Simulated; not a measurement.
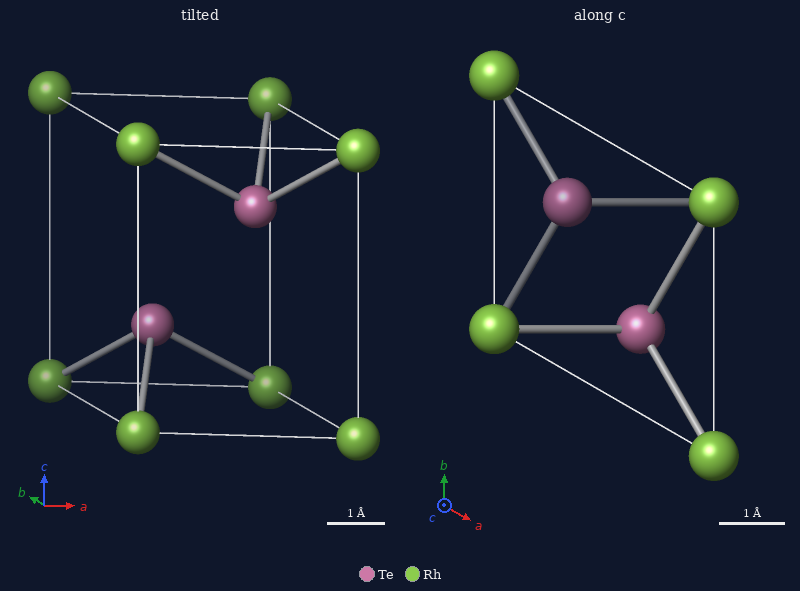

The figure gives a ball-and-stick picture of the atoms, viewed slightly off an axis and along the c axis. The conventional unit cell is drawn as a box. Cell: a = 3.92 Å, b = 3.92 Å, c = 5.27 Å, α = 90.00°, β = 90.00°, γ = 120.00°.

The initial geometry was a structure as deposited in the Crystallography Open Database. Earlier steps of the study may have refined or changed the cell and positions. A calculation with the program used it as input.

**Describe the arrangement of the atoms.**

The stoichiometry is Te₂Rh. The atoms follow space group P-3m1 (No. 164); the Bravais lattice is primitive hexagonal. The structure is of the kind named cadmium iodide (CdI₂, 1T) type. One cell contains 2 Te, 1 Rh, 3 atoms in all. The Te atoms are each bonded to three Rh in a trigonal pyramidal arrangement at about 2.6 Å. Around each Rh lie six Te in a distorted octahedral arrangement at about 2.6 Å. The contacts within bonding distance build Te2Rh layers parallel to (001).

Method used: DFT PBE+D3(BJ), scalar-relativistic, plane waves, PAW. It ran with E_cut = 420 eV, the zone sampled with 12×12×8 points, Gaussian smearing of 0.1 eV, no spin polarisation.

**Does it come out as a metal, or with a gap?**

No gap: in this calculation bands cross the Fermi level.

**Predict the Bader charges.**

Te +0.14 e; Rh -0.28 e.

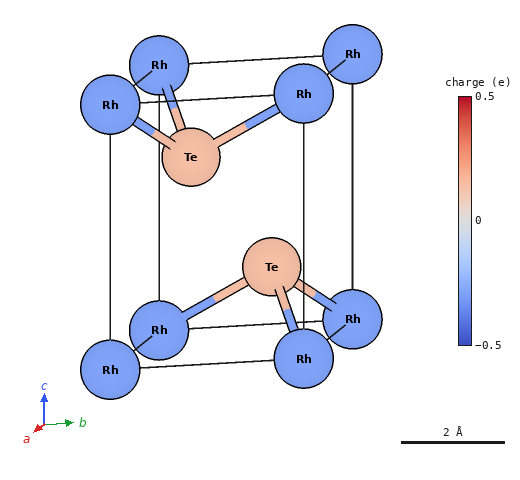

The atoms coloured by those charges. The run's cell of 3 atoms is drawn.

**Is this the optimised geometry for these settings?**

Yes. All forces vanish to within 0.01 eV/Å. The pressure is 0.0 GPa, close to zero.

Time and hardware: the PBE+D3(BJ) single point behind this (3 atoms in its input) needed 62 s on one thread of Arm Neoverse V2. The command was `dft run input.yaml --threads 1 --pin off --max-ram 2560MiB --backend cpu --events-out ev --progress --plain --runs-dir out`. The host was shared, so the time is rough. The program was a development build.
